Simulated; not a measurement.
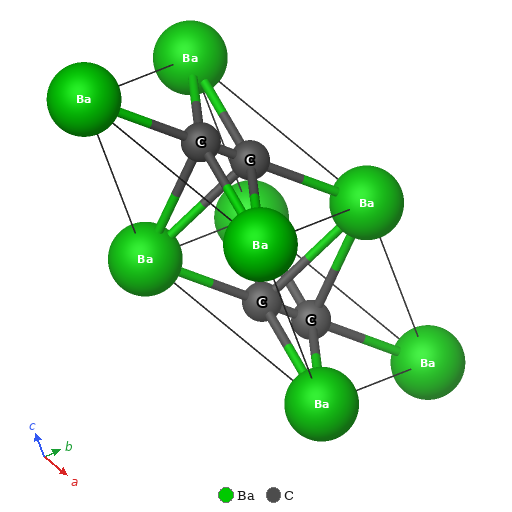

System: BaC₂, space group I4/mmm (No. 139). The picture shows the cell.

Input file:
```
crystal:
  lattice:
    - [-2.203521, 2.203521, 3.634493]
    - [2.203521, -2.203521, 3.634493]
    - [2.203521, 2.203521, -3.634493]
  atoms:
    - { symbol: Ba, position: [0.0, 0.0, 0.0] }
    - { symbol: C, position: [0.412992, 0.412992, 0.0] }
    - { symbol: C, position: [0.587008, 0.587008, 0.0] }
hamiltonian:
  xc: pbe
  pseudopotentials: { kind: paw }
kpoints:
  mp_grid: { grid: [8, 8, 8] }
scf:
  occupations: { method: fixed }
output:
  eigenvalues: true
dielectric:
  method: response
```

Command:
```bash
dft run input.yaml --threads 2 --pin off --max-ram 5632MiB --backend cpu --events-out ev --progress --plain --runs-dir out
```

Calculation: Born effective charges by linear response at the zone centre, in units of the proton charge, Cartesian axes of the given cell; plane-wave DFT, no spin polarisation. Level: PBE.

- k mesh: 8×8×8
- occupations: fixed
- potentials: built-in PAW
- wave cutoff: 420 eV
- density cutoff: 1680 eV
- program settings: xc grid level 2, xc grid task field_response

Predict the mean Born effective charge of each atom. The cases: Ba; C 1; C 2.

The largest in size is that of Ba, 2.50 e, and the charges add up to 0.00 e. The diagonal components of each atom differ by at most 0.06 e.

```json
{"atom": "Ba", "mean Born effective charge (e)": "2.50", "Born charge xx (e)": "2.524", "Born charge zz (e)": "2.46"}
{"atom": "C 1", "mean Born effective charge (e)": "-1.25", "Born charge xx (e)": "-1.262", "Born charge zz (e)": "-1.23"}
{"atom": "C 2", "mean Born effective charge (e)": "-1.25", "Born charge xx (e)": "-1.262", "Born charge zz (e)": "-1.23"}
```

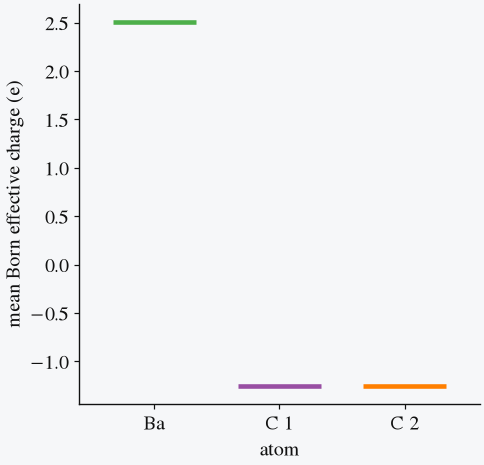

Keep in mind: spin-orbit coupling left out, heavy elements.

Time and hardware: the run behind this (3 atoms in its input) took 41 s (wall time) on 2 threads of AMD EPYC 7R43 (Zen 3), with a peak memory of 0.85 GiB. The host was shared, so the time is rough. The program was a development build.
